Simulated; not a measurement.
## Phonon calculation of TaRu

System: TaRu (2 atoms in the cell).
Method: DFT LDA, scalar-relativistic, plane waves, PAW, no spin polarisation.

The structure derives from an entry of the Crystallography Open Database. It belongs to a series of runs on one base structure; here: response run with phcut500. Figures and captions count atoms from 1; the log counts them from 0 in places.

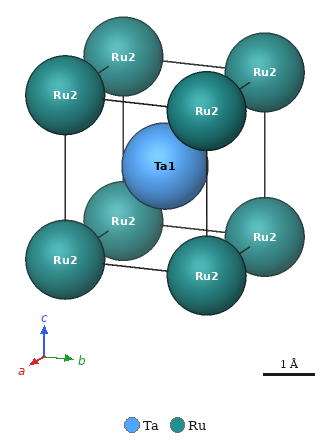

**Figure 1.** The input geometry (spheres-only view of the cell of the calculation, seen slightly off an axis; atoms are numbered from 1 in the order of the input).

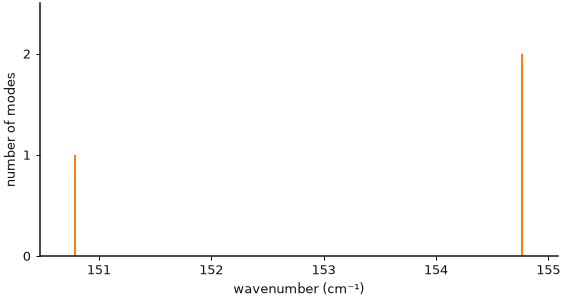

**Figure 2.** Optical phonons at the zone centre (no LO–TO term); neighbouring modes closer than 3 cm⁻¹ are counted in one stick. 3 modes from 151 to 155 cm⁻¹, none imaginary.

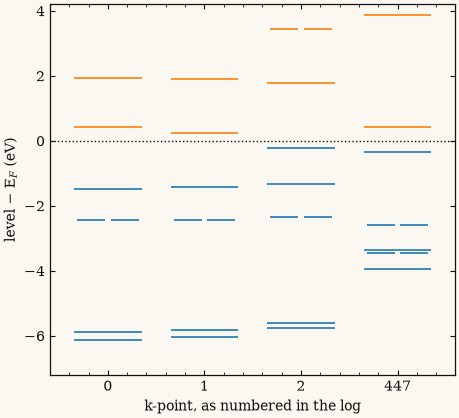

**Figure 3.** Kohn–Sham levels near the Fermi level (dotted) at the few k-points that the log prints; levels within 0.02 eV of each other stand side by side. The system is metallic on the full mesh.

The input and output of the run follow.

### Input file
```yaml
crystal:
  lattice:
    - [3.0060130837, 0.0, 0.0]
    - [0.0, 3.0060130837, 0.0]
    - [0.0, 0.0, 3.3616253975]
  atoms:
    - { symbol: Ta, position: [0.5, 0.5, 0.5] }
    - { symbol: Ru, position: [0.0, 0.0, 0.0] }
basis:
  ecutwfc: 500
kpoints:
  mp_grid: { grid: [14, 14, 12] }
hamiltonian:
  xc: lda
scf:
  occupations: { method: fermi_dirac, width: 0.15 }
output:
  eigenvalues: true
phonons:
  method: dfpt
```

Launch command:
```bash
dft run input.yaml --threads 1 --pin off --max-ram 3072MiB --backend cpu --events-out ev --progress --plain --runs-dir out
```

### What the program printed
```
zone centre: on kpoints.mp_grid the ground state, and the responses unless they are solved on pairs of k-points, stand on 448 of the mesh's 2352 k-points, reduced under 8 symmetry operations, with k and −k counted as one. Each operation leaves every solved displacement unchanged or reverses it
Engine: dft, aarch64-unknown-linux-gnu
Pseudopotentials: kind: paw
Pseudopotential: Ta, paw, valence charge 13, recommended cutoff 420 eV (normal), Ta.paw
Pseudopotential: Ru, paw, valence charge 16, recommended cutoff 420 eV (normal), Ru.paw
Functional definition: SPW92
  exchange = slater_x
  correlation = pw_c
Crystal: 2 atoms, lattice volume = 30.376 Å³
Basis set: ecut = 500 eV, 805 PW (Γ), exchange–correlation on 48×48×50 points (8 copies of the dense FFT grid, shifted against one another)
Bands: 19, of which v1, the nominal top of the filled ones, is band 15 counted from 1 (14 counted from 0)
Symmetry: 16 space group operations
k-points: 448 of 2352 (irreducible under 8 space group operations)
Non-local potential: Ta, projectors of the file, l = 0: 3, l = 1: 2, l = 2: 2, l = 3: 1
Non-local potential: Ru, projectors of the file, l = 0: 3, l = 1: 2, l = 2: 2, l = 3: 1
PAW form: soft (Blöchl's): semilocal exchange-correlation on the pseudo side does not see the compensation charge
PAW frozen core: Ta, regenerated for the run's functional, and the local potential with it (the file was generated under x = pbe(κ = 0.804, μ = 0.2195149727645171), c = pbe(β = 0.06672455060314922))
PAW frozen core: Ru, regenerated for the run's functional, and the local potential with it (the file was generated under x = pbe(κ = 0.804, μ = 0.2195149727645171), c = pbe(β = 0.06672455060314922))
PAW one-centre angular grid: Ta, 590 points (default); XC on 64 Gauss nodes
PAW one-centre angular grid: Ru, 590 points (default); XC on 64 Gauss nodes
Initial density: superposition of atomic densities (neutral atoms: chi_scale 0, normalization atom), corrected by the library's trained network
Initial wavefunctions: pseudopotential atomic-orbital guess
Functional: x = slater, c = lda
SCF iter   1: F=—  HF=-15441.540154 eV  |F-HF|=—  |Δ(HF+E_count)|=         —  Δρ=1.10e-2  dr2=4.56e-2  ethr=1.77e-3  ⟨swp⟩=5.0  Hψ=36165  notcnv=0
preconditioner: auto → none  [metal: Δε(μ)=0.002 eV  Ē_g=5.776 eV  σ=0.150 eV  W_gap=0.00  n_scr=6 (ndim 8)  ℏωp=24.3 eV  f_vac=0.000  D(μ)=1.88/eV (n_scr^D=18)  sad-step TF]
SCF iter   2: F=—  HF=-15441.538049 eV  |F-HF|=—  |Δ(HF+E_count)|=   2.10e-3  Δρ=6.85e-3  dr2=2.16e-2  ethr=1.57e-4  ⟨swp⟩=1.1  Hψ=12142  notcnv=0
SCF iter   3: F=—  HF=-15441.535506 eV  |F-HF|=—  |Δ(HF+E_count)|=   2.54e-3  Δρ=1.26e-3  dr2=5.39e-4  ethr=7.44e-5  ⟨swp⟩=1.2  Hψ=8644  notcnv=0
SCF iter   4: F=—  HF=-15441.535405 eV  |F-HF|=—  |Δ(HF+E_count)|=   1.01e-4  Δρ=2.80e-4  dr2=9.55e-6  ethr=1.86e-6  ⟨swp⟩=2.0  Hψ=14526  notcnv=0
SCF iter   5: F=—  HF=-15441.535405 eV  |F-HF|=—  |Δ(HF+E_count)|=   3.87e-7  Δρ=4.55e-5  dr2=3.47e-7  ethr=3.29e-8  ⟨swp⟩=2.1  Hψ=14282  notcnv=0
SCF iter   6: F=—  HF=-15441.535401 eV  |F-HF|=—  |Δ(HF+E_count)|=   3.35e-6  Δρ=7.73e-6  dr2=1.22e-8  ethr=1.20e-9  ⟨swp⟩=2.0  Hψ=14884  notcnv=0
SCF iter   7: F=—  HF=-15441.535401 eV  |F-HF|=—  |Δ(HF+E_count)|=   2.92e-9  Δρ=1.41e-6  dr2=2.16e-10  ethr=4.22e-11  ⟨swp⟩=2.5  Hψ=14477  notcnv=0
SCF iter   8: F=—  HF=-15441.535401 eV  |F-HF|=—  |Δ(HF+E_count)|=  1.46e-11  Δρ=3.17e-7  dr2=2.64e-11  ethr=1.00e-12  ⟨swp⟩=6.0  Hψ=39782  notcnv=0
SCF iter   9: F=-15441.535401 eV  HF=-15441.535401 eV  |F-HF|=0.00e0  |Δ(HF+E_count)|=  1.82e-12  Δρ=2.89e-8  dr2=7.23e-14  ethr=1.00e-12  ⟨swp⟩=5.3  Hψ=33972  notcnv=0
SCF 1 converged in 9 iterations: F = -15441.535401 eV  dr2 = 7.23e-14
  greatest PAW one-centre occupation: 1.000 electrons in one spin orbital (limit 2), on the Ta atom at site 0 (counted from 0), in its partial waves of l = 0
DFPT response loops at Γ: preconditioner auto → Kerker (q_TF=auto, 2.707 Å⁻¹) (partly filled bands, converged f_vac=0.000); β = 1.00, the filter's whole step (`scf.mixing.beta` (0.50) is not read by the response loops under this deck's `scf.mixing.preconditioner`; to damp them name `kerker` or `kerker_dos`, under which they read `scf.mixing.beta`, and type it under 1.00, their step now; both keys bind the ground state too); Broyden in place of MSR1
SCF converged after 9 iterations
Free energy (F): -15441.535401 eV
Harris-Foulkes:  -15441.535401 eV  (|F-HF|=0.00e0)
Internal energy: -15441.399777 eV  (E = F + TS)
E sigma→0 (E₀):  -15441.467589 eV
Entropy (-TS):   -0.135624 eV (-67.812 meV/atom)
Fermi energy:    22.044852 eV
--- Per-component energies (eV) ---
  E_band       = -152.729412
  E_kinetic    = 884.012938
  E_local      = -1873.033386  (includes V_loc(G=0)·N_el)
  E_nonlocal   = 369.242456
  E_hartree    = 627.580889
  E_xc         = -407.695093
  E_vxc        = -444.685711  (∫ρ·V_xc dr)
  E_paw        = -11490.661118  (= ΣΔE_a)
  E_vpaw       = -343.427622  (= ΣTr[D̂ρ^β])
  E_aug_tail   = 0.000135  (compensation charges beyond the density's cutoff)
  E_ewald      = -3551.677186
  E_core_change = 0.830588  (= ΣΔE_core)
  E_smearing   = -0.135624  (= −TS)
  E_closure    = 0.000000  (closes the sum)
  Σ components = -15441.535401   (vs F -15441.535401, Δ=0.00e0)
--- Band table (eV; the first three rows and the last of 448) ---
  k-point 0: bands = ["-50.7493", "-46.1543", "-20.8381", "-20.7538", "-20.7538", "-12.6045", "-12.4378", "-12.4378", "13.2417", "15.9100", "16.1651", "19.5973", "19.5973", "20.5695", "22.4688", "23.9648", "26.6308", "26.7686", "26.7686"]
  k-point 1: bands = ["-50.7489", "-46.1543", "-20.8404", "-20.7529", "-20.7529", "-12.6201", "-12.4389", "-12.4389", "13.3816", "16.0090", "16.2337", "19.6218", "19.6218", "20.6081", "22.2987", "23.9414", "26.3625", "26.3625", "26.5458"]
  k-point 2: bands = ["-50.7477", "-46.1543", "-20.8466", "-20.7505", "-20.7505", "-12.6623", "-12.4418", "-12.4418", "13.7887", "16.2858", "16.4372", "19.6967", "19.6967", "20.7184", "21.8314", "23.8378", "25.4876", "25.4876", "26.3115"]
  k-point 447: bands = ["-50.7129", "-46.0986", "-20.9135", "-20.9135", "-20.8403", "-12.9213", "-12.9213", "-12.7235", "18.1052", "18.5946", "18.5946", "18.6944", "19.4390", "19.4390", "21.7003", "22.4581", "25.9100", "27.5338", "29.9348"]
--- Phonons (Γ-DFPT): 4 representative perturbations + reference, on 448 of 2352 k-points (Σ response iterations 11) ---
  k mesh reduced under 8 symmetry operations, with k and −k counted as one. Each operation leaves every solved displacement unchanged or reverses it
  ASR residual: 2.036e-3 → 0.000e0 eV/Å²; symmetrization residual: 4.477e-6 eV/Å²
  ASR residual per site (eV/Å²): 1.27e-3 2.04e-3
  Γ frequencies (cm⁻¹): 0.00 0.00 0.00 150.79 154.77 154.77
  non-analytic LO–TO correction: not included (Born effective charges unavailable; polar crystals: no LO–TO splitting at Γ)
```

### Summary

| quantity | value |
| --- | --- |
| outcome | converged |
| space group (tolerance 0.01 Å) | P4/mmm (123) |
| electrons treated | 29 |
| free energy | −15441.5354 eV |
| Fermi energy | 22.045 eV |
| gap on the k-point mesh | none (metallic) |
| hardware | 1 thread of Arm Neoverse V2, 24 GiB of memory available, shared host |
| wall time | 1.8 min |
| peak memory | 1.1 GiB |

Results are sensitive to the k-point mesh. Spin–orbit coupling is left out, which matters for Ta.
